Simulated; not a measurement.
C (slab)

The calculation's input:

```
crystal:
  lattice:
    - [2.4649796668, 0.0, 0.0]
    - [-1.2324898334, 2.1347350113, 0.0]
    - [0.0, 0.0, 30.4768659153]
  atoms:
    - { symbol: C, position: [0.0, 0.0, 0.2789000765] }
    - { symbol: C, position: [0.6666666667, 0.3333333333, 0.2789000688] }
    - { symbol: C, position: [0.0, 0.0, 0.3894500402] }
    - { symbol: C, position: [0.3333333333, 0.6666666667, 0.3894500325] }
    - { symbol: C, position: [0.0, 0.0, 0.5000000039] }
    - { symbol: C, position: [0.6666666667, 0.3333333333, 0.4999999961] }
    - { symbol: C, position: [0.0, 0.0, 0.6105499675] }
    - { symbol: C, position: [0.3333333333, 0.6666666667, 0.6105499598] }
    - { symbol: C, position: [0.0, 0.0, 0.7210999312] }
    - { symbol: C, position: [0.6666666667, 0.3333333333, 0.7210999235] }
basis:
  ecutwfc: 420
kpoints:
  mp_grid: { grid: [12, 12, 1] }
hamiltonian:
  xc: pbe
  dispersion: d3bj
scf:
  occupations: { method: gaussian, width: 0.1 }
output:
  forces: true
  eigenvalues: true
  write_density: true
  write_potential: true
  elf: true
  volumetric_format: npy
relax:
  adjacent_minimum: "off"
  f_tol: 0.03
  max_steps: 70
  constraints: [{ sites: [0, 1, 2, 3] }]
efield:
  axis: 3
  dipole_correction: true
  ramp_width: 0.04
```

Run with:

```sh
dft run input.yaml --threads 1 --pin off --max-ram 2560MiB --backend cpu --events-out ev --progress --plain --runs-dir out
```

The fields are those of the relaxed geometry.

Computed with DFT PBE+D3(BJ), scalar-relativistic, plane waves, PAW.

> Predict the valence pseudo-density and electron localisation function between the atoms.

C–C (1.42 Å): ρ is about 2 e/Å³ halfway; the ELF peaks at about 0.95 between the atoms.

> Does the calculation give a band gap?

It has no gap at the Fermi level at this level of theory.

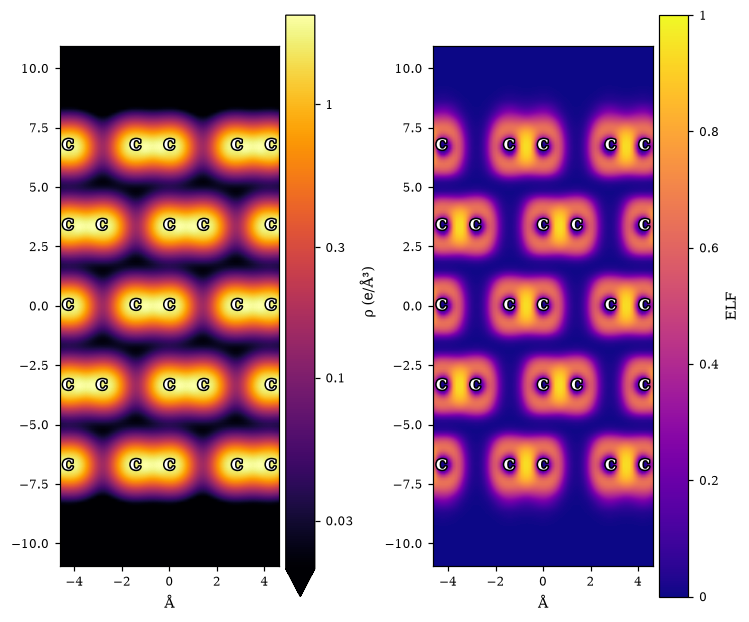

Computed valence pseudo-density and electron localisation function on the (110) plane of the calculation cell, a cut from vacuum to vacuum, in this order. 

Timing: a run of the PBE+D3(BJ) relaxation behind this (10 atoms in its input) took 15 s of wall time on one thread of Intel Xeon Platinum 8488C (Sapphire Rapids), with a peak memory of 0.44 GiB. The host was shared, so the time is rough. The program was a development build.
